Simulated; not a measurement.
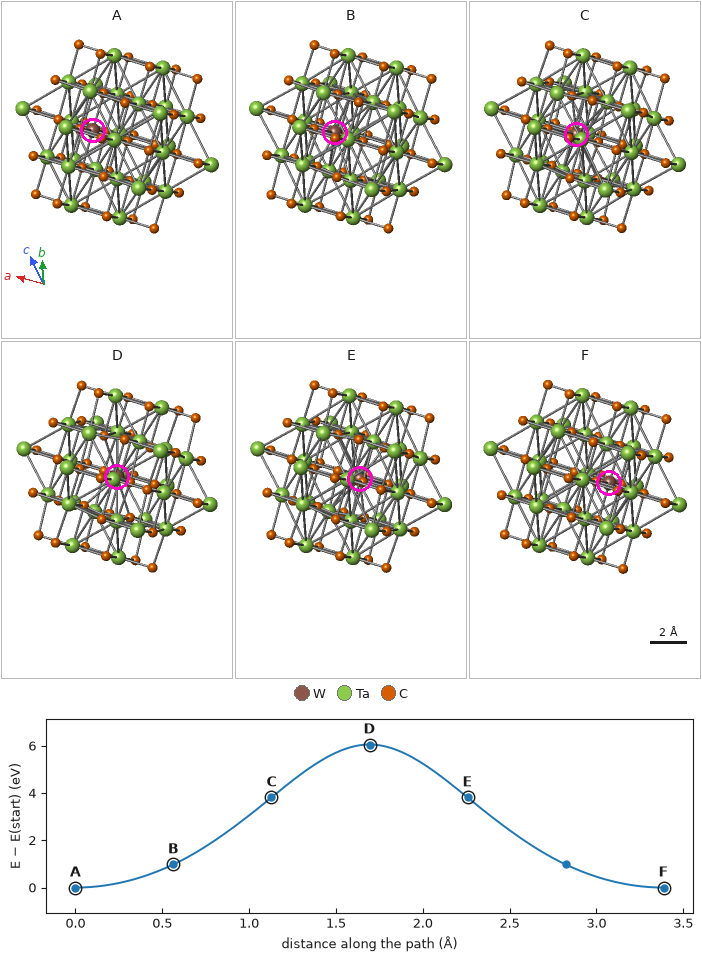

NEB run on a defect cell of composition Ta$_{6}$WC$_{8}$ (15 atoms in the cell). Images are numbered from 0 (start) to 6 (end). Frames A to F are images 0, 1, 2, 3, 4, 6. A ball-and-stick model of the atoms within 5.8 Å of the middle of the path, seen from a free direction. The moving atom is ringed, with any periodic copies. Bonds to atoms that aren't drawn are left out.

Theory: DFT PBEsol, scalar-relativistic, plane waves, PAW. Run with plane-wave cutoff 420 eV; k-point mesh 5 × 5 × 5; Gaussian smearing 0.1 eV; 5 movable images; climbing image.

What happens along the path, and what is the barrier?

Answer. The two ends have the same energy, and the highest point, image 3, lies 6.05 eV above the start. The W atom travels furthest, 3.14 Å from end to end, along −a, on a straight line. At the highest image its nearest neighbour (C) is 1.90 Å away, against 2.20 Å at the start, and the surrounding atoms stand up to 0.32 Å off the mean of their end positions. The band converged in 6 iterations. The largest component of the band force went from 14 to 0.015 eV/Å. The climbing image converged on the top of the path. Its curvatures weren't checked.

Limits of the set-up: the periodic images lie only 6.3 Å apart, so the values are limited by the cell's size.

The run took 19 min on 4 threads of Arm Neoverse V1, on a shared host, peak memory 3.4 GiB.
